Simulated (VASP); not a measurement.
Ti₃AlC: band-structure run

Ti₃AlC (5 atoms in the cell), computed with Kohn-Sham DFT of a periodic cell, PBE, VASP PAW PBE potentials, minimal, no spin polarisation (VASP 6.6.1).

The structure derives from a Materials Project entry. It belongs to a series of runs on one base structure; here: pseudo_set = minimal.

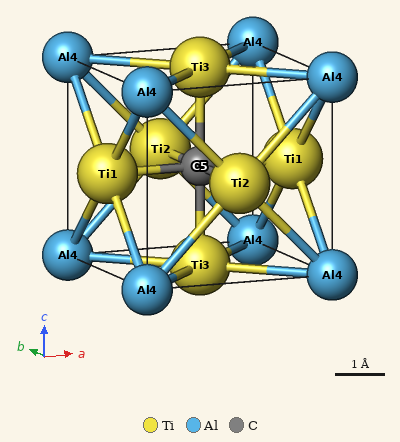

**Figure 1.** The structure as given in the input (ball-and-stick view of the cell of the calculation, seen slightly off an axis; atoms are numbered from 1 in the order of the input).

## INCAR
```
SYSTEM = Ti3AlC
PREC = Accurate
ENCUT = 900
EDIFF = 1E-6
ISMEAR = -1
SIGMA = 0.05
LREAL = .False.
LASPH = .True.
NELM = 100
ALGO = Fast
ISIF = 2
LWAVE = .False.
LCHARG = .False.
LMAXMIX = 4
GGA = PE
```

## KPOINTS
```
Automatic mesh
0
Gamma
  5 5 5
  0 0 0
```

## KPOINTS_OPT
```
path GXMGRX,MR
10
line-mode
reciprocal
 0.0000000000  0.0000000000  0.0000000000  G
 0.0000000000  0.5000000000  0.0000000000  X

 0.0000000000  0.5000000000  0.0000000000  X
 0.5000000000  0.5000000000  0.0000000000  M

 0.5000000000  0.5000000000  0.0000000000  M
 0.0000000000  0.0000000000  0.0000000000  G

 0.0000000000  0.0000000000  0.0000000000  G
 0.5000000000  0.5000000000  0.5000000000  R

 0.5000000000  0.5000000000  0.5000000000  R
 0.0000000000  0.5000000000  0.0000000000  X

 0.5000000000  0.5000000000  0.0000000000  M
 0.5000000000  0.5000000000  0.5000000000  R
```

## POSCAR
```
Ti3AlC
1.0
    4.1699373300      0.0000000000      0.0000000000
    0.0000000000      4.1699373300      0.0000000000
    0.0000000000      0.0000000000      4.1699373300
Ti Al C
3 1 1
Direct
    0.0000000000      0.5000000000      0.5000000000
    0.5000000000      0.0000000000      0.5000000000
    0.5000000000      0.5000000000      0.0000000000
    0.0000000000      0.0000000000      0.0000000000
    0.5000000000      0.5000000000      0.5000000000
```

Hardware: 1 thread of AMD EPYC (Zen 5), 450 GiB of memory available, shared host.

Launched with:
```bash
cat potpaw_PBE.64/Ti/POTCAR potpaw_PBE.64/Al/POTCAR potpaw_PBE.64/C/POTCAR > POTCAR
mpirun -np 1 vasp_std > vasp.out
```

## OSZICAR
```
N       E                     dE             d eps       ncg     rms          rms(c)
DAV:   1     0.126090902318E+03    0.12609E+03   -0.92915E+03   260   0.194E+03
DAV:   2    -0.213712926865E+02   -0.14746E+03   -0.14378E+03   276   0.298E+02
DAV:   3    -0.475790422606E+02   -0.26208E+02   -0.25508E+02   472   0.113E+02
DAV:   4    -0.488791518758E+02   -0.13001E+01   -0.12938E+01   328   0.259E+01
DAV:   5    -0.489052127012E+02   -0.26061E-01   -0.26022E-01   356   0.372E+00    0.314E+01
RMM:   6    -0.389670453674E+02    0.99382E+01   -0.52706E+01   292   0.614E+01    0.403E+00
RMM:   7    -0.391489805440E+02   -0.18194E+00   -0.61683E+00   289   0.221E+01    0.610E+00
RMM:   8    -0.391828904924E+02   -0.33910E-01   -0.13393E+00   310   0.828E+00    0.305E+00
RMM:   9    -0.391620430309E+02    0.20847E-01   -0.81214E-01   270   0.993E+00    0.443E+00
RMM:  10    -0.391635748956E+02   -0.15319E-02   -0.21920E-01   304   0.286E+00    0.207E+00
[... 56 further cycles ...]
DAV:   2     0.336788887077E+03   -0.11478E+04      260
DAV:   3     0.182164409292E+03   -0.15462E+03      427
DAV:   4     0.176633345952E+03   -0.55311E+01      333
DAV:   5     0.176428036064E+03   -0.20531E+00      336
DAV:   6     0.176364619147E+03   -0.63417E-01      346
DAV:   7     0.176351661196E+03   -0.12958E-01      380
DAV:   8     0.176350246132E+03   -0.14151E-02      301
DAV:   9     0.176350161696E+03   -0.84436E-04      258
DAV:  10     0.176350156749E+03   -0.49465E-05      235
DAV:  11     0.176350156274E+03   -0.47485E-06      225
```

## Parts of OUTCAR
```
SYSTEM = Ti3AlC
   PREC = Accurate
   ENCUT = 900
   EDIFF = 1E-6
   ISMEAR = -1
   LREAL = .False.
   LASPH = .True.
   NELM = 100
   ISIF = 2
   GGA = PE

 ion  position               nearest neighbor table
   1  0.000  0.500  0.500-   5 2.08   5 2.08   4 2.95   2 2.95   3 2.95   4 2.95   2 2.95   4 2.95
                             4 2.95   2 2.95   3 2.95   3 2.95   3 2.95   2 2.95
   2  0.500  0.000  0.500-   5 2.08   5 2.08   4 2.95   1 2.95   3 2.95   4 2.95   1 2.95   3 2.95
                             3 2.95   3 2.95   1 2.95   4 2.95   4 2.95   1 2.95
   3  0.500  0.500  0.000-   5 2.08   5 2.08   4 2.95   1 2.95   1 2.95   2 2.95   2 2.95   2 2.95
                             4 2.95   2 2.95   1 2.95   4 2.95   1 2.95   4 2.95
   4  0.000  0.000  0.000-   1 2.95   2 2.95   3 2.95   1 2.95   2 2.95   1 2.95   3 2.95   1 2.95
                             2 2.95   3 2.95   2 2.95   3 2.95
   5  0.500  0.500  0.500-   1 2.08   2 2.08   3 2.08   3 2.08   2 2.08   1 2.08

  LATTYP: Found a simple cubic cell.
 ALAT       =     4.1699373300

  Lattice vectors:

 A1 = (   4.1699373300,   0.0000000000,   0.0000000000)
 A2 = (   0.0000000000,   4.1699373300,   0.0000000000)
 A3 = (   0.0000000000,   0.0000000000,   4.1699373300)

Analysis of symmetry for initial positions (statically):
=====================================================================
 Subroutine PRICEL returns:
 Original cell was already a primitive cell.

 Routine SETGRP: Setting up the symmetry group for a
 simple cubic supercell.

 Subroutine GETGRP returns: Found 48 space group operations
 (whereof 48 operations were pure point group operations)
 out of a pool of 48 trial point group operations.

The static configuration has the point symmetry O_h .

Analysis of symmetry for dynamics (positions and initial velocities):
=====================================================================
 Subroutine PRICEL returns:
 Original cell was already a primitive cell.

 Routine SETGRP: Setting up the symmetry group for a
 simple cubic supercell.

 Subroutine GETGRP returns: Found 48 space group operations
 (whereof 48 operations were pure point group operations)
 out of a pool of 48 trial point group operations.

The dynamic configuration has the point symmetry O_h .

 Subroutine INISYM returns: Found 48 space group operations
 (whereof 48 operations are pure point group operations),
 and found     1 'primitive' translations

----------------------------------------------------------------------------------------

                                     Primitive cell

  volume of cell :      72.5084

  direct lattice vectors                    reciprocal lattice vectors
     4.169937330  0.000000000  0.000000000     0.239811758  0.000000000  0.000000000
     0.000000000  4.169937330  0.000000000     0.000000000  0.239811758  0.000000000
     0.000000000  0.000000000  4.169937330     0.000000000  0.000000000  0.239811758

  length of vectors
     4.169937330  4.169937330  4.169937330     0.239811758  0.239811758  0.239811758

  position of ions in fractional coordinates (direct lattice)
     0.000000000  0.500000000  0.500000000
     0.500000000  0.000000000  0.500000000
     0.500000000  0.500000000  0.000000000
     0.000000000  0.000000000  0.000000000
     0.500000000  0.500000000  0.500000000

  ion indices of the primitive-cell ions
   primitive index   ion index
                 1           1
                 2           2
                 3           3
                 4           4
                 5           5

----------------------------------------------------------------------------------------

 KPOINTS: Automatic mesh

Automatic generation of k-mesh.
 Grid dimensions read from file:
 generate k-points for:    5    5    5

 Generating k-lattice:

  Cartesian coordinates                     Fractional coordinates (reciprocal lattice)
     0.047962352  0.000000000  0.000000000     0.200000000  0.000000000  0.000000000
     0.000000000  0.047962352  0.000000000     0.000000000  0.200000000  0.000000000
     0.000000000  0.000000000  0.047962352     0.000000000  0.000000000  0.200000000

  Length of vectors
     0.047962352  0.047962352  0.047962352

  Shift w.r.t. Gamma in fractional coordinates (k-lattice)
     0.000000000  0.000000000  0.000000000

 Subroutine IBZKPT returns following result:
 ===========================================

 Found     10 irreducible k-points:

 Following reciprocal coordinates:
            Coordinates               Weight
  0.000000  0.000000  0.000000      1.000000
  0.200000  0.000000  0.000000      6.000000
  0.400000  0.000000  0.000000      6.000000
  0.200000  0.200000  0.000000     12.000000
  0.400000  0.200000  0.000000     24.000000
  0.400000  0.400000  0.000000     12.000000
  0.200000  0.200000  0.200000      8.000000
  0.400000  0.200000  0.200000     24.000000
  0.400000  0.400000  0.200000     24.000000
  0.400000  0.400000  0.400000      8.000000
   k-points           NKPTS =     10   k-points in BZ     NKDIM =     10   number of bands    NBANDS=     13
   number of dos      NEDOS =    301   number of ions     NIONS =      5
   total plane-waves  NPLWV =  74088
   dimension x,y,z NGX =    42 NGY =   42 NGZ =   42
   dimension x,y,z NGXF=    84 NGYF=   84 NGZF=   84
   ions per type =               3   1   1
   NGX,Y,Z   is equivalent  to a cutoff of  16.74, 16.74, 16.74 a.u.
   NGXF,Y,Z  is equivalent  to a cutoff of  33.49, 33.49, 33.49 a.u.
 SYSTEM =  Ti3AlC
   PREC   = accura    normal or accurate (medium, high low for compatibility)
   ISTART =      0    job   : 0-new  1-cont  2-samecut
   ICHARG =      2    charge: 1-file 2-atom 10-const
   ISPIN  =      1    spin polarized calculation?
   LNONCOLLINEAR =      F non collinear calculations
   LSORBIT =      F    spin-orbit coupling
   LASPH  =      T    aspherical Exc in radial PAW
   ENCUT  =  900.0 eV  66.15 Ry    8.13 a.u.  10.20 10.20 10.20*2*pi/ulx,y,z
   NELM   =    100;   NELMIN=  2; NELMDL= -5     # of ELM steps
   EDIFF  = 0.1E-05   stopping-criterion for ELM
   LREAL  =      F    real-space projection
   EDIFFG = 0.1E-04   stopping-criterion for IOM
   NSW    =      0    number of steps for IOM
   IBRION =     -1    ionic relax: 0-MD 1-quasi-New 2-CG
   NFREE  =      0    steps in history (QN), initial steepest desc. (CG)
   ISIF   =      2    stress and relaxation
   ISYM   =      2    0-nonsym 1-usesym 2-fastsym
   POTIM  = 0.5000    time-step for ionic-motion
   TEBEG  =    0.0;   TEEND  =   0.0 temperature during run
   PSTRESS=    0.0 pullay stress
   NELECT =      19.0000    total number of electrons
   NUPDOWN=      -1.0000    fix difference up-down
   EMIN   =  10.00;   EMAX   =-10.00  energy-range for DOS
   EFERMI =   0.00;   METHOD = LEGACY
   ISMEAR =    -1;   SIGMA  =   0.05  broadening in eV -4-tet -1-fermi 0-gaus
   EFERMI_NEDOS =   21; number of points for ismear=-14 and -15
   IALGO  =     68    algorithm
   IMIX   =      4    mixing-type and parameters
     AMIX     =   0.40;   BMIX     =  1.00
     AMIX_MAG =   1.60;   BMIX_MAG =  1.00
  volume/ion in A,a.u.               =      14.50        97.86
  Fermi-wavevector in a.u.,A,eV,Ry     =   1.047602  1.979682 14.931998  1.097471
  Thomas-Fermi vector in A             =   2.182489
   LORBIT       =      0    0 simple, 1 ext, 2 COOP (PROOUT), +10 PAW based schemes
   GGA     = PE    functional components
   LHFCALC =     F    Hartree Fock is set to
   AEXX    =    0.0000 exact exchange contribution
   IVDW    =     0    specifies the selected vdW correction
   LEPSILON=     F    determine dielectric tensor
   LRPA    =     F    only Hartree local field effects (RPA)
 non-spin polarized calculation
 RMM-DIIS sequential band-by-band and
  energy-cutoff  :      900.00
  volume of cell :       72.51
 maximum number of plane-waves:      4458
 NGX is ok and might be reduce to    42
   NGX = 21   NGY = 21   NGZ = 21

 number of electron      19.0000001 magnetization

 Free energy of the ion-electron system (eV)
  ---------------------------------------------------
  ext. energy  EPLUGINS =         0.00000000
  ---------------------------------------------------
  free energy    TOTEN  =       -39.11056256 eV

  energy without entropy =      -39.08155264  energy(sigma->0) =      -39.09605760

 E-fermi :   4.7189     XC(G=0): -11.1233     alpha+bet :-12.6284

 val. band max:        4.5723449012   @ k =   0.4000   0.4000   0.0000
 cond. band min:       4.7498081763   @ k =   0.4000   0.4000   0.2000
 fundamental gap:      0.1774632752
 Fermi energy:         4.7189132019

 k-point     1 :       0.0000    0.0000    0.0000
  band No.  band energies     occupation
      1      -7.1319      2.00000
      2      -2.2115      2.00000
      3       2.8033      2.00000
      4       2.8033      2.00000
      5       2.8033      2.00000
      6       2.9134      2.00000
      7       2.9134      2.00000
      8       3.1895      2.00000
      9       3.1895      2.00000
     10       3.1895      2.00000
     11       7.1414      0.00000
     12       7.1417      0.00000
     13       7.1417      0.00000

 k-point     2 :       0.2000    0.0000    0.0000
  band No.  band energies     occupation
      1      -6.8933      2.00000
      2      -1.9833      2.00000
      3       1.6248      2.00000
      4       2.4687      2.00000
      5       2.4687      2.00000
      6       2.9429      2.00000
      7       3.2373      2.00000
      8       3.2800      2.00000
      9       3.2800      2.00000
     10       3.3240      2.00000
     11       5.5765      0.00000
     12       7.8609      0.00000
     13       7.8613      0.00000

 k-point     3 :       0.4000    0.0000    0.0000
  band No.  band energies     occupation
      1      -6.4318      2.00000
      2      -1.6601      2.00000
      3       0.8155      2.00000
      4       1.7368      2.00000
      5       2.1471      2.00000
      6       2.1471      2.00000
      7       3.2019      2.00000
      8       3.2019      2.00000
      9       3.5994      2.00000
     10       3.9539      2.00000
     11       5.3119      0.00001
     12       5.4193      0.00000
     13       6.0911      0.00000

 k-point     4 :       0.2000    0.2000    0.0000
  band No.  band energies     occupation
      1      -6.6541      2.00000
      2      -1.7516      2.00000
      3       1.2566      2.00000
      4       1.8675      2.00000
      5       2.1779      2.00000
      6       2.6629      2.00000
      7       2.9774      2.00000
      8       3.2447      2.00000
      9       3.6192      2.00000
     10       3.7344      2.00000
     11       5.4524      0.00000
     12       5.6661      0.00000
     13       5.7792      0.00000

 k-point     5 :       0.4000    0.2000    0.0000
  band No.  band energies     occupation
      1      -6.1890      2.00000
      2      -1.4198      2.00000
      3       0.5819      2.00000
      4       1.2501      2.00000
      5       1.8691      2.00000
      6       1.9610      2.00000
      7       2.9383      2.00000
      8       3.1736      2.00000
      9       3.9993      2.00000
     10       4.2604      1.99979
     11       5.1493      0.00037
     12       5.3183      0.00001
     13       6.1255      0.00000

 [... the levels of 4 k-points are left out ...]

 k-point    10 :       0.4000    0.4000    0.4000
  band No.  band energies     occupation
      1      -4.9430      2.00000
      2      -0.5483      2.00000
      3      -0.3214      2.00000
      4      -0.3214      2.00000
      5      -0.1392      2.00000
      6       2.7924      2.00000
      7       3.0528      2.00000
      8       3.0528      2.00000
      9       4.9179      0.03672
     10       4.9179      0.03672
     11       5.0948      0.00109
     12       5.0982      0.00101
     13       5.0983      0.00101

------------------------ aborting loop because EDIFF is reached ----------------------------------------

  FORCE on cell =-STRESS in cart. coord.  units (eV):
  Direction    XX          YY          ZZ          XY          YZ          ZX
  --------------------------------------------------------------------------------------
  -------------------------------------------------------------------------------------
  Total        0.5766613      0.5766613      0.5766613      0.0000000      0.0000000      0.0000000
  in kB       12.7421530     12.7421530     12.7421530      0.0000000      0.0000000      0.0000000
  external PRESSURE =      12.7421530 kB  Pullay stress =       0.0000000 kB

 VOLUME and BASIS-vectors are now :
 -----------------------------------------------------------------------------
  energy-cutoff  :      900.00
  volume of cell :       72.51
      direct lattice vectors                 reciprocal lattice vectors
     4.169937330  0.000000000  0.000000000     0.239811758  0.000000000  0.000000000
     0.000000000  4.169937330  0.000000000     0.000000000  0.239811758  0.000000000
     0.000000000  0.000000000  4.169937330     0.000000000  0.000000000  0.239811758

 POSITION                                       TOTAL-FORCE (eV/Angst)
 -----------------------------------------------------------------------------------
      0.00000      2.08497      2.08497         0.000000      0.000000      0.000000
      2.08497      0.00000      2.08497         0.000000      0.000000      0.000000
      2.08497      2.08497      0.00000         0.000000      0.000000      0.000000
      0.00000      0.00000      0.00000         0.000000      0.000000      0.000000
      2.08497      2.08497      2.08497         0.000000      0.000000      0.000000
 -----------------------------------------------------------------------------------
    total drift:                                0.000000     -0.000000      0.000000

  FREE ENERGIE OF THE ION-ELECTRON SYSTEM (eV)
  ---------------------------------------------------
  free  energy   TOTEN  =       -39.1105625555 eV

  energy  without entropy=      -39.0815526442  energy(sigma->0) =      -39.09605760
```

## CONTCAR
```
Ti3AlC
   1.00000000000000
     4.1699373299999998    0.0000000000000000    0.0000000000000000
     0.0000000000000000    4.1699373299999998    0.0000000000000000
     0.0000000000000000    0.0000000000000000    4.1699373299999998
  Ti              Al              C
     3     1     1
Direct
     0.0000000000000000    0.5000000000000000    0.5000000000000000
     0.5000000000000000    0.0000000000000000    0.5000000000000000
     0.5000000000000000    0.5000000000000000    0.0000000000000000
     0.0000000000000000    0.0000000000000000    0.0000000000000000
     0.5000000000000000    0.5000000000000000    0.5000000000000000

  0.00000000E+00  0.00000000E+00  0.00000000E+00
  0.00000000E+00  0.00000000E+00  0.00000000E+00
  0.00000000E+00  0.00000000E+00  0.00000000E+00
  0.00000000E+00  0.00000000E+00  0.00000000E+00
  0.00000000E+00  0.00000000E+00  0.00000000E+00
```

## Key numbers

| quantity | value |
| --- | --- |
| outcome | converged |
| space group (tolerance 0.01 Å) | Pm-3m (221) |
| electrons treated | 19 |
| free energy | −39.1106 eV |
| Fermi energy of the self-consistent step | 4.719 eV |
| gap on the k-point mesh | none (metallic) |
| gap on the band path | 0.00 eV |
| pressure | 1.27 GPa |
| largest force (length of the vector) | under 0.001 eV/Å |
| wall time | 65 s |
| peak memory | 0.25 GiB |
